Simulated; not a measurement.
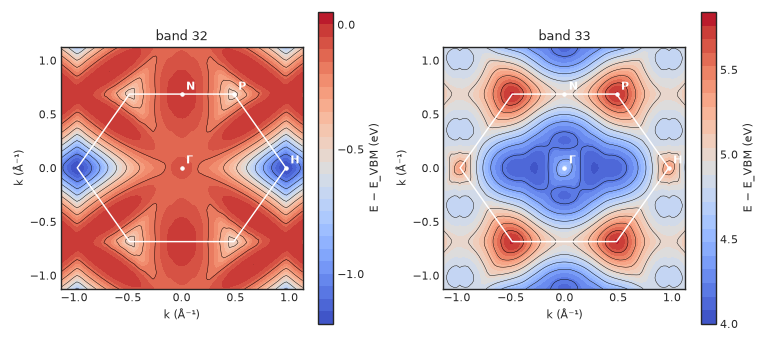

Two bands of Si3N4 (I-43d) over the plane through Γ, H and P: the highest mostly filled and the lowest mostly empty one.

Method: DFT PBE, scalar-relativistic, plane waves, PAW; levels and slopes on a dense k mesh at the converged density. No spin polarisation. The levels come from a k mesh of 22×22×22 points. Cell and positions as given, without relaxation.

Give both levels and their distance at the named points.

Answer.
```tsv
point	lower band (eV)	upper band (eV)	distance (eV)
Γ	−0.07	4.64	4.70
H	−1.20	5.41	6.61
N	−0.02	4.98	4.99
```

Where are the band edges of the whole zone?

Answer. The valence band has eight equivalent maxima on the P–H line, nearly flat in two directions, with mass 0.49 mₑ across; the conduction band has six equivalent minima on the Γ–H line, principal masses 0.49, 0.95 and 0.95 mₑ. The gap is indirect, 4.06 eV at this level of theory (semilocal functionals give gaps that are too small, and can reorder valleys that lie close). Another valley lies within 0.05 eV of an edge.

The run behind this (14 atoms in its input) took 1.8 min on 4 threads of Arm Neoverse N1, with a peak memory of 1 GiB. The command was `dft run input.yaml --threads 4 --pin off --max-ram 9216MiB --backend cpu --events-out ev --progress --plain --runs-dir out`. The host was shared, and the program was a development build.
